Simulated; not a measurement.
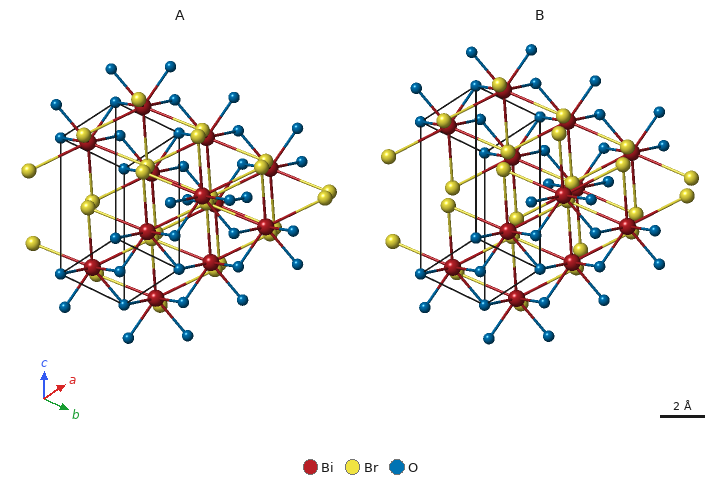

Two geometries of crystalline BiBrO (set up in P4/nmm): one is the relaxed structure, the other was perturbed away from it. Style: ball-and-stick. Shown: the cell of the calculation, repeated 2 × 2 × 1 with one cell outlined, from a free direction.

All numbers below come from DFT r2SCAN, scalar-relativistic, plane waves, PAW. Set-up: plane-wave cutoff 500 eV; k-point mesh 6 × 6 × 4; occupations gaussian; smearing width 0.02 eV; no spin polarisation.

**Which one is perturbed?**

Structure A is the perturbed one. The volume is changed by −12.0 %. The cell's shape and the atoms are relaxed at that volume. The energy rises by 33.2 meV per atom. Pressure: 0.0 GPa before, 5.2 GPa after. Cell: a = b 3.925 → 3.895 Å (−0.8 %), c 8.530 → 7.625 Å (−10.6 %). Volume −12.0 %. The largest moves relative to the cell, 0.18 Å, are those of Br atoms. By element the largest moves are Br 0.18 Å, Bi 0.12 Å. O stays in place. Among the bonded contacts that change: Bi–Br 3.195 → 3.123 Å, Bi–O 2.325 → 2.308 Å. The space group stays P4/nmm (No. 129).

Limits of the set-up: without a dispersion correction the spacing of layers or molecules that only dispersion holds together is unreliable.

Wall times with 6 atoms in the input: r2SCAN fixed-volume relaxation, 56 s on one thread of Intel Xeon 6975P-C (Granite Rapids); r2SCAN cell relaxation, 66 s on 2 threads of Arm Neoverse V2. The times give a sense of scale, and aren't a controlled comparison. The hosts were shared with other jobs. The program was a development build.
